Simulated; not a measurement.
## Pt: geometry relaxation (part 2 of 2)

The same run, continued: Pt (slab, 16 atoms in the cell); DFT PBE, scalar-relativistic, plane waves, PAW, no spin polarisation; cutoff 420 eV, 6×6×1 k-mesh, Gaussian smearing of 0.1 eV. The structure derives from an entry of the Crystallography Open Database. The input holds or restrains some coordinates.

Geometry of the input (Å; fractional positions):
```
5.6146  0.0000  0.0000
-2.8073  4.8624  0.0000
0.0000  0.0000  23.8764
Pt 0.3333  0.1667  0.3560
Pt 0.3333  0.6667  0.3560
Pt 0.8333  0.1667  0.3560
Pt 0.8333  0.6667  0.3560
Pt 0.6667  0.3333  0.4520
Pt 0.6667  0.8333  0.4520
Pt 0.1667  0.3333  0.4520
Pt 0.1667  0.8333  0.4520
Pt 0.0000  0.5000  0.5480
Pt 0.0000  0.0000  0.5480
Pt 0.5000  0.5000  0.5480
Pt 0.5000  0.0000  0.5480
Pt 0.3333  0.6667  0.6440
Pt 0.3333  0.1667  0.6440
Pt 0.8333  0.6667  0.6440
Pt 0.8333  0.1667  0.6440
```

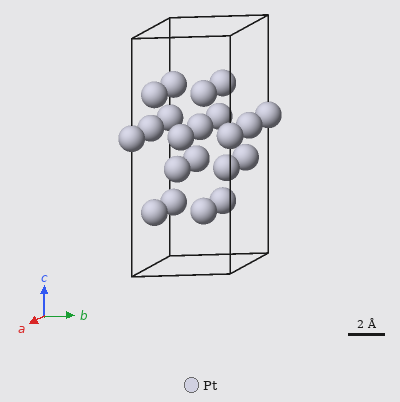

**Figure 1.** The geometry at step 2 of the log (spheres-only view of the cell of the calculation, with the vacuum cut short, seen slightly off an axis).

**Output, continued**
```
relax step   3: F+E_penalty+E_count = -200363.37450324 eV  Δ(F+E_penalty+E_count) = -9.209e-3 eV  max|allowed force component| = 1.122e-2 eV/Å  Δτ_max = 0.0283 Å  (10 SCF iters, accepted)
SCF converged after 10 iterations
Free energy (F): -200363.374503 eV
Harris-Foulkes:  -200363.374503 eV  (|F-HF|=7.60e-9)
Internal energy: -200363.244011 eV  (E = F + TS)
E sigma→0 (E₀):  -200363.309257 eV
Entropy (-TS):   -0.130492 eV (-8.156 meV/atom)
Fermi energy:    4.997485 eV
Dipole field:    D = -0.000173 V/Å  (p = -0.000622 e·Å, saw-weighted, corrected)
Work function:   Φ+ = 5.7154 eV   Φ− = 5.7113 eV
Levels:          The Fermi level and band energies are counted from a zero that moves with the ramp; work functions are not
--- Per-component energies (eV) ---
  E_band       = -7220.836062
  E_kinetic    = 10175.936593
  E_local      = -452513.003581  (includes V_loc(G=0)·N_el)
  E_nonlocal   = 3200.974390
  E_hartree    = 220677.700725
  E_xc         = -4173.798198
  E_vxc        = -4824.954870  (∫ρ·V_xc dr)
  E_paw        = -151263.383470  (= ΣΔE_a)
  E_vpaw       = -4615.165559  (= ΣTr[D̂ρ^β])
  E_aug_tail   = 0.003260  (compensation charges beyond the density's cutoff)
  E_efield     = 0.000000  (sawtooth field / dipole correction)
  E_vefield    = -0.000610  (∫n·V_field dr)
  E_ewald      = 173532.326270
  E_smearing   = -0.130492  (= −TS)
  E_closure    = 0.000000  (closes the sum)
  Σ components = -200363.374503   (vs F -200363.374503, Δ=0.00e0)
--- Forces (eV/Å), atoms counted from 1 ---
  atom   1  Pt    -0.00000000     0.00000000    -0.04745834
  atom   2  Pt    -0.00000000     0.00000000    -0.04745834
  atom   3  Pt    -0.00000000     0.00000000    -0.04745834
  atom   4  Pt    -0.00000000     0.00000000    -0.04745834
  atom   5  Pt    -0.00000000     0.00000000     0.03428870
  atom   6  Pt    -0.00000000     0.00000000     0.03428870
  atom   7  Pt    -0.00000000     0.00000000     0.03428870
  atom   8  Pt    -0.00000000     0.00000000     0.03428870
  atom   9  Pt     0.00000000    -0.00000000     0.01122341
  atom  10  Pt     0.00000000    -0.00000000     0.01122341
  atom  11  Pt     0.00000000    -0.00000000     0.01122341
  atom  12  Pt     0.00000000    -0.00000000     0.01122341
  atom  13  Pt     0.00000000    -0.00000000     0.00196943
  atom  14  Pt     0.00000000    -0.00000000     0.00196943
  atom  15  Pt     0.00000000    -0.00000000     0.00196943
  atom  16  Pt     0.00000000    -0.00000000     0.00196943
  max |Σ_I F_I| component: 9.28e-5 eV/Å
--- Band table (eV; the first three rows and the last of 7) ---
  k-point 0: bands = ["-93.3860", "-93.3695", "-93.3628", "-93.3628", "-93.3628", "-93.3557", "-93.3557", "-93.3557", "-92.8949", "-92.8857", "-92.8764", "-92.8764", "-92.8764", "-92.8672", "-92.8672", "-92.8672", "-47.7844", "-47.7844", "-47.7844", "-47.7625", "-47.7625", "-47.7625", "-47.7465", "-47.6052", "-47.6052", "-47.6052", "-47.5459", "-47.5459", "-47.5459", "-47.5410", "-47.5410", "-47.5410", "-47.5273", "-47.4875", "-47.4875", "-47.4875", "-47.4523", "-47.4523", "-47.4180", "-47.4180",
      "-47.3491", "-47.3491", "-47.3491", "-47.3409", "-47.3409", "-47.3409", "-47.1276", "-47.1276", "-47.1276", "-47.1190", "-47.1190", "-47.1190", "-47.0505", "-47.0505", "-47.0418", "-47.0418", "-46.8986", "-46.8869", "-46.8687", "-46.8687", "-46.8687", "-46.8576", "-46.8576", "-46.8576", "-4.3044", "-2.9554", "-1.8303", "-1.7746", "-1.5586", "-1.5586", "-1.5586", "-1.3944", "-1.3944", "-1.3944", "-0.9577", "-0.9577", "-0.9577", "-0.6440", "-0.6440", "-0.6440",
      "-0.5553", "-0.5553", "-0.5553", "0.2209", "0.2209", "0.2209", "1.2129", "1.2129", "1.2129", "1.3360", "1.3360", "1.3360", "1.3846", "1.4969", "1.4969", "1.5288", "1.5937", "1.5937", "1.7305", "1.7305", "1.7305", "2.0430", "2.0430", "2.1426", "2.1426", "2.3713", "2.4068", "2.4068", "2.4068", "2.8778", "2.8778", "2.8778", "2.9871", "2.9871", "2.9871", "3.4815", "3.4815", "3.8263", "3.8263", "4.0935",
      "4.0935", "4.0935", "4.3006", "4.3006", "4.3006", "4.5330", "4.5330", "4.6856", "4.8118", "4.8118", "4.8118", "4.8878", "4.8878", "4.8878", "4.9970", "4.9970", "5.0670", "5.0670", "5.0670", "5.2546", "5.2546", "5.2546", "5.5343", "5.5343", "5.5343", "5.5661", "5.5661", "5.5661", "5.7304", "5.9820", "5.9820", "5.9820", "7.4005", "7.4005", "7.4005", "7.7013", "7.7013", "7.7013", "8.0122", "8.0122",
      "8.0122", "10.4801", "10.4953", "10.7996", "10.7996", "10.7996", "10.9286", "10.9286", "10.9286", "11.4525", "11.4525", "11.4525", "11.5244"]
  k-point 1: bands = ["-93.3845", "-93.3685", "-93.3646", "-93.3628", "-93.3628", "-93.3564", "-93.3557", "-93.3557", "-92.8937", "-92.8845", "-92.8777", "-92.8764", "-92.8764", "-92.8685", "-92.8672", "-92.8672", "-47.7730", "-47.7730", "-47.7642", "-47.7521", "-47.7521", "-47.7458", "-47.7408", "-47.6116", "-47.6051", "-47.6051", "-47.5629", "-47.5629", "-47.5384", "-47.5352", "-47.5335", "-47.5335", "-47.5328", "-47.4993", "-47.4993", "-47.4827", "-47.4683", "-47.4584", "-47.4392", "-47.4225",
      "-47.3388", "-47.3388", "-47.3306", "-47.3305", "-47.3305", "-47.3219", "-47.1390", "-47.1390", "-47.1304", "-47.1304", "-47.1225", "-47.1138", "-47.0714", "-47.0627", "-47.0557", "-47.0470", "-46.8964", "-46.8849", "-46.8706", "-46.8686", "-46.8686", "-46.8595", "-46.8575", "-46.8575", "-4.0690", "-2.7246", "-1.5939", "-1.5754", "-1.5560", "-1.3983", "-1.3983", "-1.3187", "-1.2228", "-1.2228", "-0.8505", "-0.8364", "-0.8364", "-0.6458", "-0.4764", "-0.4764",
      "-0.4440", "-0.3464", "-0.3464", "0.2863", "0.2863", "0.2973", "1.0753", "1.0753", "1.1870", "1.2214", "1.2892", "1.3771", "1.4245", "1.4245", "1.4647", "1.6685", "1.7215", "1.7777", "1.7777", "1.7796", "1.7860", "1.9153", "2.0100", "2.1598", "2.1963", "2.2120", "2.2120", "2.2661", "2.3060", "2.4801", "2.4801", "2.7981", "2.9046", "3.1110", "3.1110", "3.3471", "3.3696", "3.7343", "3.8508", "3.8681",
      "3.8681", "3.9898", "4.0057", "4.0071", "4.0071", "4.0605", "4.2113", "4.2113", "4.4124", "4.4375", "4.5280", "4.6592", "4.6592", "4.7562", "4.8053", "4.8053", "4.8217", "4.9004", "4.9004", "4.9042", "5.0088", "5.0813", "5.1116", "5.1116", "5.2457", "5.3267", "5.3267", "5.3317", "5.5508", "5.6680", "6.5656", "6.5656", "6.7686", "6.8069", "7.2356", "7.2356", "7.9627", "7.9627", "9.2035", "9.2214",
      "9.2214", "10.6268", "10.6797", "10.7781", "10.7781", "10.9294", "11.0706", "11.0706", "11.7061", "11.7409", "11.8758", "11.8758", "12.2918"]
  k-point 2: bands = ["-93.3805", "-93.3690", "-93.3658", "-93.3628", "-93.3628", "-93.3587", "-93.3557", "-93.3557", "-92.8903", "-92.8811", "-92.8811", "-92.8764", "-92.8764", "-92.8718", "-92.8672", "-92.8672", "-47.7448", "-47.7448", "-47.7276", "-47.7276", "-47.7258", "-47.7168", "-47.7040", "-47.6149", "-47.6149", "-47.6127", "-47.5790", "-47.5790", "-47.5637", "-47.5372", "-47.5372", "-47.5241", "-47.5209", "-47.5209", "-47.5193", "-47.5008", "-47.4919", "-47.4750", "-47.4698", "-47.4350",
      "-47.3133", "-47.3133", "-47.3050", "-47.3050", "-47.2782", "-47.2692", "-47.1667", "-47.1667", "-47.1581", "-47.1581", "-47.1279", "-47.1193", "-47.1084", "-47.0998", "-47.0699", "-47.0612", "-46.8905", "-46.8795", "-46.8758", "-46.8684", "-46.8684", "-46.8648", "-46.8573", "-46.8573", "-3.4110", "-2.1090", "-1.8000", "-1.2043", "-1.0317", "-0.9850", "-0.9850", "-0.9467", "-0.8299", "-0.8299", "-0.6961", "-0.4704", "-0.4440", "-0.4440", "-0.2060", "-0.1216",
      "-0.1216", "0.1922", "0.1922", "0.4791", "0.4791", "0.5107", "0.7067", "0.8401", "0.8401", "0.9798", "1.0664", "1.3128", "1.3665", "1.3665", "1.5037", "1.6613", "1.6613", "1.6639", "1.7298", "1.7598", "1.8958", "1.9166", "1.9166", "1.9323", "1.9994", "2.1547", "2.1742", "2.1934", "2.1934", "2.3829", "2.5966", "2.7632", "2.7734", "2.7734", "2.9391", "2.9460", "2.9525", "2.9525", "2.9613", "3.1367",
      "3.1367", "3.1846", "3.2491", "3.2952", "3.6567", "3.7237", "3.7237", "3.7284", "3.8554", "3.9810", "3.9810", "3.9817", "4.1196", "4.1196", "4.1959", "4.2178", "4.4140", "4.5124", "4.5248", "4.6452", "4.7297", "4.7297", "4.7608", "5.0238", "5.0238", "5.0367", "5.1127", "5.3035", "5.3035", "5.9227", "6.5048", "6.8845", "6.8845", "7.3935", "7.3935", "8.2332", "8.2752", "8.4923", "8.4923", "10.4064",
      "10.4064", "10.9806", "10.9806", "11.0222", "11.0474", "11.2340", "11.9473", "11.9473", "12.2494", "12.6506", "12.6805", "12.9757", "12.9757"]
  k-point 6: bands = ["-93.3720", "-93.3720", "-93.3720", "-93.3604", "-93.3604", "-93.3604", "-93.3594", "-93.3545", "-92.8834", "-92.8834", "-92.8834", "-92.8742", "-92.8742", "-92.8742", "-92.8741", "-92.8649", "-47.7034", "-47.7034", "-47.7034", "-47.6958", "-47.6945", "-47.6926", "-47.6487", "-47.6487", "-47.6487", "-47.6265", "-47.5992", "-47.5992", "-47.5992", "-47.5533", "-47.5484", "-47.5161", "-47.5161", "-47.5161", "-47.5111", "-47.5111", "-47.5111", "-47.4794", "-47.4794", "-47.4794",
      "-47.2685", "-47.2611", "-47.2592", "-47.2523", "-47.2271", "-47.2271", "-47.2271", "-47.2184", "-47.2184", "-47.2184", "-47.1135", "-47.1135", "-47.1135", "-47.1048", "-47.1048", "-47.1048", "-46.8793", "-46.8793", "-46.8793", "-46.8684", "-46.8684", "-46.8684", "-46.8646", "-46.8535", "-1.9679", "-1.9679", "-1.9679", "-0.9985", "-0.9985", "-0.9985", "-0.2312", "-0.2276", "-0.1773", "-0.1435", "-0.1435", "-0.1435", "-0.0358", "-0.0358", "-0.0358", "0.2878",
      "0.2878", "0.2878", "0.4186", "0.4361", "0.5621", "0.5621", "0.5621", "0.6464", "0.7437", "0.7544", "0.7544", "0.7544", "1.1477", "1.1477", "1.1477", "1.4280", "1.4280", "1.4280", "1.4394", "1.4394", "1.4394", "1.4882", "1.4950", "1.7205", "1.7205", "1.7205", "2.1880", "2.1954", "2.2491", "2.2582", "2.2950", "2.2950", "2.2950", "2.4498", "2.4498", "2.4498", "2.8871", "2.8871", "2.8871", "3.0712",
      "3.0712", "3.0712", "3.1102", "3.4572", "3.4592", "3.4592", "3.4592", "3.4632", "3.9598", "3.9598", "3.9598", "4.2148", "4.2148", "4.2148", "4.3418", "4.3418", "4.3418", "4.3782", "4.5031", "4.5031", "4.5031", "4.6184", "4.6184", "4.6184", "4.7386", "4.7439", "4.7448", "4.8123", "4.8123", "4.8123", "5.8389", "5.8389", "5.8389", "7.9186", "7.9186", "7.9186", "9.7316", "9.7938", "9.7944", "10.5311",
      "10.5385", "10.5385", "10.5385", "11.6766", "11.6786", "12.1303", "12.1303", "12.1303", "12.3808", "12.7107", "12.7107", "12.7107", "13.5347"]
--- Relaxed structure (3 steps of the walk, 2 accepted, 0 SCFs on fresh bases) ---
  F+E_penalty+E_count = -200363.37450324 eV   max|allowed force component| = 1.122e-2 eV/Å
  atoms:
    - { symbol: Pt, position: [0.33333333333333337, 0.16666666666666666, 0.35599948420000005] }
    - { symbol: Pt, position: [0.33333333333333337, 0.6666666666666666, 0.35599948420000005] }
    - { symbol: Pt, position: [0.8333333333333334, 0.16666666666666666, 0.35599948420000005] }
    - { symbol: Pt, position: [0.8333333333333333, 0.6666666666666666, 0.35599948420000005] }
    - { symbol: Pt, position: [0.6666666666666667, 0.33333333333333337, 0.4519998281] }
    - { symbol: Pt, position: [0.6666666666666666, 0.8333333333333331, 0.4519998281] }
    - { symbol: Pt, position: [0.16666666666666666, 0.33333333333333337, 0.4519998281] }
    - { symbol: Pt, position: [0.16666666666666663, 0.8333333333333333, 0.4519998281] }
    - { symbol: Pt, position: [0.0, 0.5, 0.546814181735603] }
    - { symbol: Pt, position: [5.703525166452647e-18, 1.0673874548249083e-17, 0.546814181735603] }
    - { symbol: Pt, position: [0.5, 0.5, 0.546814181735603] }
    - { symbol: Pt, position: [0.5, 1.0673874548179055e-17, 0.546814181735603] }
    - { symbol: Pt, position: [0.33333333333333337, 0.6666666666666666, 0.6431297397537452] }
    - { symbol: Pt, position: [0.33333333333333337, 0.16666666666666666, 0.6431297397537452] }
    - { symbol: Pt, position: [0.8333333333333333, 0.6666666666666666, 0.6431297397537452] }
    - { symbol: Pt, position: [0.8333333333333334, 0.16666666666666666, 0.6431297397537452] }
```

**Trajectory as extended XYZ (Å, eV, eV/Å), 3 frames, from step=1 to step=3**
```
16
Lattice="5.6146 0.0000 0.0000 -2.8073 4.8624 0.0000 0.0000 0.0000 23.8764" Properties=species:S:1:pos:R:3:forces:R:3 step=1 energy=-200363.36529
Pt    1.4036    0.8104    8.5000    0.0000   0.0000  -0.0518
Pt    0.0000    3.2416    8.5000    0.0000   0.0000  -0.0518
Pt    4.2109    0.8104    8.5000    0.0000   0.0000  -0.0518
Pt    2.8073    3.2416    8.5000    0.0000   0.0000  -0.0518
Pt    2.8073    1.6208   10.7921    0.0000   0.0000   0.2104
Pt    1.4036    4.0520   10.7921    0.0000   0.0000   0.2104
Pt    0.0000    1.6208   10.7921    0.0000   0.0000   0.2104
Pt   -1.4036    4.0520   10.7921    0.0000   0.0000   0.2104
Pt   -1.4036    2.4312   13.0843    0.0000   0.0000  -0.2104
Pt    0.0000    0.0000   13.0843    0.0000   0.0000  -0.2104
Pt    1.4036    2.4312   13.0843    0.0000   0.0000  -0.2104
Pt    2.8073    0.0000   13.0843    0.0000   0.0000  -0.2104
Pt    0.0000    3.2416   15.3764    0.0000   0.0000   0.0517
Pt    1.4036    0.8104   15.3764    0.0000   0.0000   0.0517
Pt    2.8073    3.2416   15.3764    0.0000   0.0000   0.0517
Pt    4.2109    0.8104   15.3764    0.0000   0.0000   0.0517
16
Lattice="5.6146 0.0000 0.0000 -2.8073 4.8624 0.0000 0.0000 0.0000 23.8764" Properties=species:S:1:pos:R:3:forces:R:3 step=2 energy=-200363.35856 accepted=F
Pt    1.4036    0.8104    8.5000    0.0000   0.0000  -0.0411
Pt    0.0000    3.2416    8.5000    0.0000   0.0000  -0.0411
Pt    4.2109    0.8104    8.5000    0.0000   0.0000  -0.0411
Pt    2.8073    3.2416    8.5000    0.0000   0.0000  -0.0411
Pt    2.8073    1.6208   10.7921    0.0000   0.0000  -0.1737
Pt    1.4036    4.0520   10.7921    0.0000   0.0000  -0.1737
Pt    0.0000    1.6208   10.7921    0.0000   0.0000  -0.1737
Pt   -1.4036    4.0520   10.7921    0.0000   0.0000  -0.1737
Pt   -1.4036    2.4312   13.0259    0.0000   0.0000   0.3015
Pt    0.0000    0.0000   13.0259    0.0000   0.0000   0.3015
Pt    1.4036    2.4312   13.0259    0.0000   0.0000   0.3015
Pt    2.8073    0.0000   13.0259    0.0000   0.0000   0.3015
Pt    0.0000    3.2416   15.3397    0.0000   0.0000  -0.0870
Pt    1.4036    0.8104   15.3397    0.0000   0.0000  -0.0870
Pt    2.8073    3.2416   15.3397    0.0000   0.0000  -0.0870
Pt    4.2109    0.8104   15.3397    0.0000   0.0000  -0.0870
16
Lattice="5.6146 0.0000 0.0000 -2.8073 4.8624 0.0000 0.0000 0.0000 23.8764" Properties=species:S:1:pos:R:3:forces:R:3 step=3 energy=-200363.37450
Pt    1.4036    0.8104    8.5000    0.0000   0.0000  -0.0475
Pt    0.0000    3.2416    8.5000    0.0000   0.0000  -0.0475
Pt    4.2109    0.8104    8.5000    0.0000   0.0000  -0.0475
Pt    2.8073    3.2416    8.5000    0.0000   0.0000  -0.0475
Pt    2.8073    1.6208   10.7921    0.0000   0.0000   0.0343
Pt    1.4036    4.0520   10.7921    0.0000   0.0000   0.0343
Pt    0.0000    1.6208   10.7921    0.0000   0.0000   0.0343
Pt   -1.4036    4.0520   10.7921    0.0000   0.0000   0.0343
Pt   -1.4036    2.4312   13.0560    0.0000   0.0000   0.0112
Pt    0.0000    0.0000   13.0560    0.0000   0.0000   0.0112
Pt    1.4036    2.4312   13.0560    0.0000   0.0000   0.0112
Pt    2.8073    0.0000   13.0560    0.0000   0.0000   0.0112
Pt    0.0000    3.2416   15.3556    0.0000   0.0000   0.0020
Pt    1.4036    0.8104   15.3556    0.0000   0.0000   0.0020
Pt    2.8073    3.2416   15.3556    0.0000   0.0000   0.0020
Pt    4.2109    0.8104   15.3556    0.0000   0.0000   0.0020
```

**Key numbers**

- outcome: converged under the restraints of the input
- electrons treated: 288
- free energy: −200363.3745 eV
- work function, top face: 5.72 eV
- work function, bottom face: 5.71 eV
- Fermi energy: 4.997 eV
- gap on the k-point mesh: none (metallic)
- final volume: 651.83 Å³
- work function (upper face): 5.72 eV
- largest force (length of the vector) at the end, held atoms and coordinates included: 0.047 eV/Å
- hardware: 4 threads of Intel Xeon @ 2.50GHz (Skylake/Cascade Lake), 64 GiB of memory available, shared host
- wall time: 69 s (CPU time 4.2 min)
- peak memory: 2.5 GiB

Spin–orbit coupling is left out, which matters for Pt.
